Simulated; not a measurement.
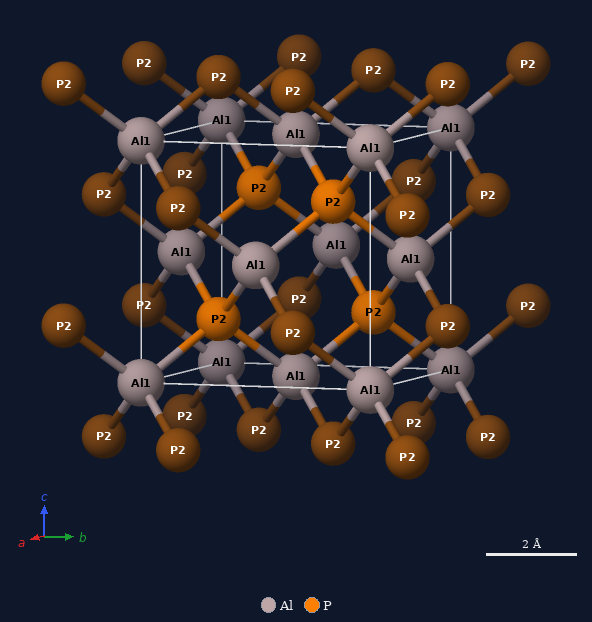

*The structure (ball-and-stick view of the cell 4 times as large as that of the calculation, set on its symmetry axes, seen at an oblique angle; neighbours outside the cell are drawn fainter; atoms are numbered from 1 in the order of the input).*

Single-point calculation of AlP

AlP (2 atoms in the cell), computed with DFT r2SCAN, scalar-relativistic, plane waves, PAW, no spin polarisation.

The structure derives from an entry of the Crystallography Open Database. Figures and captions count atoms from 1; the log counts them from 0 in places.

### Input
```yaml
crystal:
  lattice:
    - [0.0, 2.7255, 2.7255]
    - [2.7255, 0.0, 2.7255]
    - [2.7255, 2.7255, 0.0]
  atoms:
    - { symbol: Al, position: [0.0, 0.0, 0.0] }
    - { symbol: P, position: [0.25, 0.25, 0.25] }
basis:
  ecutwfc: 500
kpoints:
  mp_grid: { grid: [6, 6, 6] }
hamiltonian:
  xc: r2scan
scf:
  occupations: { method: gaussian, width: 0.1 }
output:
  forces: true
  stress: true
  eigenvalues: true
```

Launched with:
```bash
dft run input.yaml --threads 1 --pin off --max-ram 2560MiB --backend cpu --events-out ev --progress --plain --runs-dir out
```

### What the program printed
```
Engine: dft, x86_64-unknown-linux-gnu
Pseudopotentials: kind: paw
Pseudopotential: Al, paw, valence charge 3, recommended cutoff 500 eV (meta_gga), Al.paw
Pseudopotential: P, paw, valence charge 5, recommended cutoff 500 eV (meta_gga), P.paw
Functional definition: r2SCAN
  parameter k0 = 0.174
  parameter k1 = 0.065
  parameter a1 = 4.9479
  exchange = r2scan_x(k0 = k0, k1 = k1, a1 = a1)
  correlation = r2scan_c
Crystal: 2 atoms, lattice volume = 40.492 Å³
Basis set: ecut = 500 eV, 965 PW (Γ), exchange–correlation on 120×120×120 points (64 copies of the dense FFT grid, shifted against one another)
Bands: 8, of which v1, the nominal top of the filled ones, is band 4 counted from 1 (3 counted from 0)
Symmetry: 24 space group operations
Space group: F-43m (ITA 216), of the structure as read, at distance tolerance 3.4e-5 Å
k-points: 16 of 216 (time reversal used)
Non-local potential: Al, projectors of the file, l = 0: 2, l = 1: 2, l = 2: 1
Non-local potential: P, projectors of the file, l = 0: 2, l = 1: 2, l = 2: 2
PAW form: soft (Blöchl's): semilocal exchange-correlation on the pseudo side does not see the compensation charge
PAW frozen core: Al, regenerated for the run's functional (the file was generated under x = pbe(κ = 0.804, μ = 0.2195149727645171), c = pbe(β = 0.06672455060314922))
PAW frozen core: P, regenerated for the run's functional (the file was generated under x = pbe(κ = 0.804, μ = 0.2195149727645171), c = pbe(β = 0.06672455060314922))
PAW one-centre angular grid: Al, 302 points (default); XC on 160 Gauss nodes
PAW one-centre angular grid: P, 302 points (default); XC on 160 Gauss nodes
Initial density: superposition of atomic densities (neutral atoms: chi_scale 0, normalization atom), corrected by the library's trained network
Initial wavefunctions: pseudopotential atomic-orbital guess
Functional: x = r2scan, c = r2scan; τ floored in thin density (d = 2e-4 eV/Å³)
SCF iter   1: F=—  HF=-1301.025066 eV  |F-HF|=—  |Δ(HF+E_count)|=         —  Δρ=2.90e-3  dr2=2.94e-3  dr2_τ=1.36e-2  ethr=1.77e-3  ⟨swp⟩=5.6  Hψ=1147  notcnv=0
preconditioner: auto → none  [insulator: Δε(μ)=1.844 eV  Ē_g=10.669 eV  σ=0.100 eV  W_gap=1.00  n_scr=8 (ndim 8)  ℏωp=16.5 eV  f_vac=0.000  D(μ)=0.00/eV (n_scr^D=0)  ε∞_Penn≈3.4]
SCF iter   2: F=—  HF=-1301.057001 eV  |F-HF|=—  |Δ(HF+E_count)|=   3.19e-2  Δρ=1.98e-3  dr2=1.31e-3  dr2_τ=1.87e-5  ethr=3.67e-5  ⟨swp⟩=2.4  Hψ=395  notcnv=0
SCF iter   3: F=—  HF=-1301.057123 eV  |F-HF|=—  |Δ(HF+E_count)|=   1.22e-4  Δρ=8.52e-4  dr2=5.16e-4  dr2_τ=5.85e-6  ethr=1.63e-5  ⟨swp⟩=2.1  Hψ=191  notcnv=0
SCF iter   4: F=—  HF=-1301.057051 eV  |F-HF|=—  |Δ(HF+E_count)|=   7.21e-5  Δρ=1.96e-4  dr2=2.42e-5  dr2_τ=2.26e-7  ethr=6.45e-6  ⟨swp⟩=2.6  Hψ=189  notcnv=0
SCF iter   5: F=—  HF=-1301.057054 eV  |F-HF|=—  |Δ(HF+E_count)|=   2.81e-6  Δρ=3.00e-5  dr2=2.62e-7  dr2_τ=9.30e-9  ethr=3.02e-7  ⟨swp⟩=2.2  Hψ=197  notcnv=0
SCF iter   6: F=-1301.057054 eV  HF=-1301.057054 eV  |F-HF|=1.54e-9  |Δ(HF+E_count)|=   1.11e-7  Δρ=1.95e-6  dr2=8.56e-10  dr2_τ=5.41e-11  ethr=1.25e-9  ⟨swp⟩=7.1  Hψ=818  notcnv=0
SCF 1 converged in 6 iterations: F = -1301.057054 eV  dr2 = 8.56e-10
  greatest PAW one-centre occupation: 0.777 electrons in one spin orbital (limit 2), on the P atom at site 1 (counted from 0), in its partial waves of l = 0
```

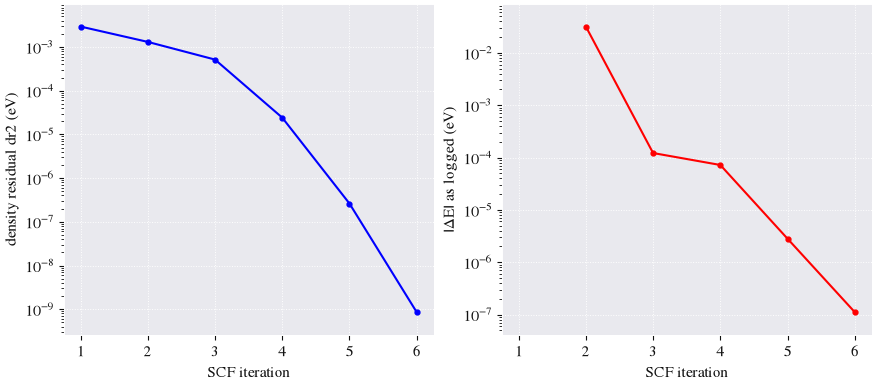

*Convergence of the self-consistent field: density residual dr2 and size of the energy change against the SCF iteration.*

The residual falls at every step.

```
SCF converged after 6 iterations
Free energy (F): -1301.057054 eV
Harris-Foulkes:  -1301.057054 eV  (|F-HF|=1.54e-9)
Internal energy: -1301.057054 eV  (E = F + TS)
E sigma→0 (E₀):  -1301.057054 eV
Fermi energy:    5.884883 eV
--- Per-component energies (eV) ---
  E_band       = 2.605971
  E_kinetic    = 94.467081
  E_local      = -81.276829  (includes V_loc(G=0)·N_el)
  E_nonlocal   = 43.453307
  E_hartree    = 25.121395
  E_xc         = -95.869770
  E_vxc        = -96.953971  (∫ρ·V_xc dr)
  E_paw        = -1049.127373  (= ΣΔE_a)
  E_vpaw       = -11.407192  (= ΣTr[D̂ρ^β])
  E_aug_tail   = -0.000000  (compensation charges beyond the density's cutoff)
  E_vtau       = 4.080749  (kinetic-family band-sum trace: ∫τ·v_τ [+ j·A + Jᵃ·Aᵃ] dr)
  E_ewald      = -237.673915
  E_core_change = -0.150950  (= ΣΔE_core)
  E_smearing   = -0.000000  (= −TS)
  E_closure    = 0.000000  (closes the sum)
  Σ components = -1301.057054   (vs F -1301.057054, Δ=0.00e0)
--- Forces (eV/Å), atoms counted from 1 ---
  atom   1  Al     0.00000000    -0.00000000     0.00000000
  atom   2  P     -0.00000000     0.00000000     0.00000000
  max |Σ_I F_I| component: 3.93e-17 eV/Å
--- Stress (GPa, compression-positive) ---
        1.450582       0.000000      -0.000000
       -0.000000       1.450582       0.000000
       -0.000000       0.000000       1.450582
  P = ⅓ Tr σ = 1.4506 GPa (14.506 kbar)
--- Band table (eV; the first three rows and the last of 16) ---
  k-point 0: bands = ["-7.0872", "4.9365", "4.9365", "4.9365", "8.9833", "9.9044", "9.9044", "9.9044"]
  k-point 1: bands = ["-6.7692", "3.0530", "4.6849", "4.6849", "9.1272", "10.3608", "10.3608", "11.2232"]
  k-point 2: bands = ["-5.9423", "0.4825", "4.2962", "4.2962", "8.5214", "10.3944", "10.3944", "13.5925"]
  k-point 15: bands = ["-4.5967", "-0.2292", "1.9143", "2.1829", "8.6148", "9.6806", "13.2251", "13.5468"]
```

### Results in brief

| quantity | value |
| --- | --- |
| outcome | converged |
| space group (tolerance 0.01 Å) | F-43m (216) |
| electrons treated | 8 |
| free energy | −1301.0571 eV |
| Fermi energy | 5.885 eV |
| gap on the k-point mesh | 1.90 eV |
| pressure | 1.45 GPa |
| largest force (length of the vector) | under 0.001 eV/Å |
| hardware | 1 thread of Intel Xeon @ 2.90GHz (Ice Lake), 64 GiB of memory available, shared host |
| wall time | 1.7 s |
| peak memory | 0.43 GiB |
